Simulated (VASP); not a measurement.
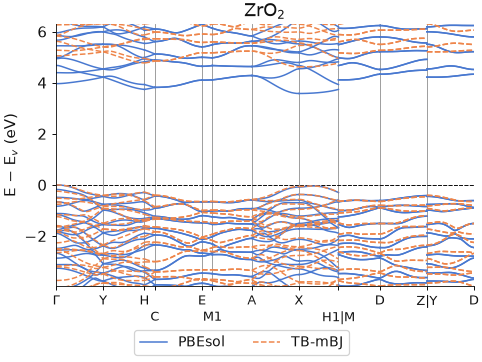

Band structures of monoclinic ZrO₂, space group P2_1/c, 12 atoms in the cell (a = 5.13 Å, b = 5.22 Å, c = 5.29 Å, α = 90.00°, β = 99.54°, γ = 90.00°), by two methods on the same cell. Each is counted from its own valence-band top.

**What changes from one method to the other?**

PBEsol gives a gap of 3.58 eV along the path and TB-mBJ gives a gap of 4.62 eV along the path. Over the top 3 filled bands the two differ by 0.03 eV on average.

Settings. PBEsol: VASP PAW PBE potentials, release 64 (Zr_sv, O), no spin polarisation, no spin-orbit coupling, 4×4×4 k mesh, 520 eV cutoff, Gaussian smearing of 0.02 eV (VASP 6.6.1). TB-mBJ: VASP PAW PBE potentials, release 64 (Zr_sv, O), no spin polarisation, no spin-orbit coupling, 4×4×4 k mesh, 520 eV cutoff, Gaussian smearing of 0.02 eV (VASP 6.6.1).

In reduced coordinates of the cell that was run, Y is (0, 0, 0.5), H is (−0.432, 0, 0.574), C is (−0.5, 0, 0.5), E is (−0.5, 0.5, 0.5), M1 is (−0.568, 0.5, 0.426), A is (−0.5, 0.5, 0), X is (−0.5, 0, 0), H1 is (−0.568, 0, 0.426), M is (−0.432, 0.5, 0.574), D is (0, 0.5, 0.5) and Z is (0, 0.5, 0). The PAW data sets were made with another functional. The cell was derived from a database entry in an earlier step, so it needn't be the measured one. TB-mBJ: this is a model potential built to give gaps, with no total energy. LDA, GGA and most meta-GGA functionals understate gaps.

Wall times with 12 atoms in the input: PBEsol band structure, 17 min; TB-mBJ band structure, 45 min. They ran on one MPI rank of Intel Xeon Platinum 8488C (Sapphire Rapids). Launch command: `mpirun -np 1 vasp_std > vasp.out`. The times give a sense of scale, and aren't a controlled comparison. The hosts were shared with other jobs, which can slow a run.
